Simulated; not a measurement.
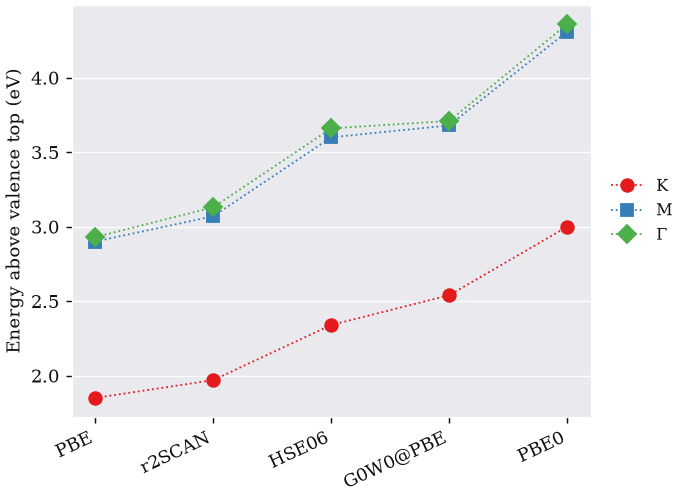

Lowest conduction level at each named k point, counted from the valence-band top at K, by several methods on one cell of WS2, space group P-6m2, 3 atoms in the cell, relaxed with r2SCAN+rVV10; a = 3.170 Å, c = 16.926 Å (hexagonal axes). All runs are without spin-orbit coupling and carry no moments.

Does G0W0@PBE shift these levels rigidly from PBE?

Answer. The shifts are +0.69 eV at K, +0.78 eV at M and +0.78 eV at Γ, and at points that aren't plotted +0.78 eV (A), +0.77 eV (L) and +0.69 eV (H): over the named points that both runs hold, a spread of 0.09 eV on a mean of 0.75 eV, so one shift describes them well.

How do the methods rank at K?

Answer. From low to high: PBE 1.85, r2SCAN 1.97, HSE06 2.34, G0W0@PBE 2.54, PBE0 3.00 eV.

Do the methods agree on which of these conduction levels is lowest?

Answer. Yes: all put it at K.

```csv
method,program,K (eV),M (eV),Γ (eV)
PBE,unnamed code,1.85,2.90,2.93
r2SCAN,unnamed code,1.97,3.07,3.13
HSE06,unnamed code,2.34,3.60,3.66
G0W0@PBE,unnamed code,2.54,3.68,3.71
PBE0,unnamed code,3.00,4.31,4.36
```

Settings. PBE: built-in PAW set, 12×12×2 k mesh, 420 eV cutoff, Fermi-Dirac smearing of 0.02 eV. r2SCAN: built-in PAW set, 12×12×2 k mesh, 500 eV cutoff, fixed occupations. HSE06: built-in PAW set, 6×6×2 k mesh, 420 eV cutoff, fixed occupations. G0W0@PBE: PBE, built-in PAW set, 6×6×2 k mesh, 420 eV cutoff, fixed occupations, G0W0 with empty bands 439, screening cutoff 120 eV and frequency treatment contour deformation. PBE0: built-in PAW set, 6×6×2 k mesh, 420 eV cutoff, fixed occupations.

These are five of the 6 methods that were run on this cell. Spin-orbit coupling is left out, which matters for W. The cell holds a layer with over 8 Å of vacuum. The usual form of WS2 is the layered 2H or 3R polytype. r2SCAN, HSE06 and PBE0: the PAW data sets were made with another functional. LDA, GGA and most meta-GGA functionals understate gaps. HSE06: the k mesh is thin for exact exchange. G0W0@PBE: the k mesh is thin for GW. The GW values are at finite bands, cutoffs and mesh, short of the basis limit.

Timing: 5 timed runs behind this (inputs of 3 atoms) took 3.9 s to 5.8 min of wall time each (median 44 s), on 2 threads of Intel Xeon 6975P-C (Granite Rapids). Among them: PBE band structure, 3.9 s; r2SCAN single point, 5.7 s; PBE0 single point, 44 s; HSE06 single point, 44 s. Launch command: `dft run input.yaml --threads 2 --pin off --max-ram 2211MiB --backend cpu --events-out ev --progress --plain --runs-dir out`. The times give a sense of scale, and aren't a controlled comparison. The hosts were shared, so the times are rough. The program was a development build.
